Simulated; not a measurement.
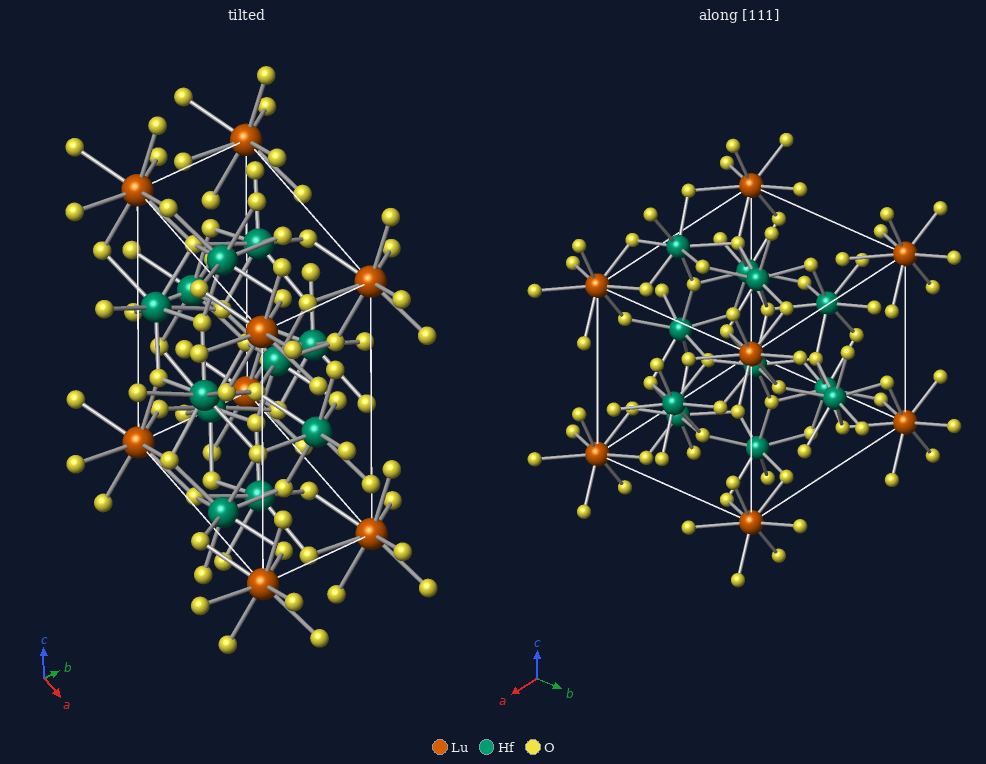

The crystal in a ball-and-stick representation, seen slightly off an axis and along [111]. One simulation cell is framed, with atoms on its boundary repeated. Some neighbours outside the box are added. Cell: a = 6.783 Å, b = 7.335 Å, c = 7.335 Å, α = 90.57°, β = 116.24°, γ = 116.24°.

- This is LuHf₇O₁₆.
- Symmetry: P1 (translations only).
- It has 24 atoms to the cell (1 Lu, 7 Hf, 16 O).
- The Lu atoms are each bonded to seven O at about 2.1 to 2.3 Å. The coordination shell of Hf holds seven O at about 2.0 to 2.3 Å. Some metal-metal contacts may not be counted.
- The bonds build a three-dimensional framework.

The cell started as a structure listed in the Materials Project, repeated into a supercell with a point defect put in. The atoms were relaxed in a fixed cell with DFT PBE, scalar-relativistic, plane waves, PAW.

The PBE relaxation behind this (24 atoms in its input) took 37 s (wall time) on 8 threads of Arm Neoverse V1, with a peak memory of 1.3 GiB. The host was shared, so the time is rough. The program was a development build.
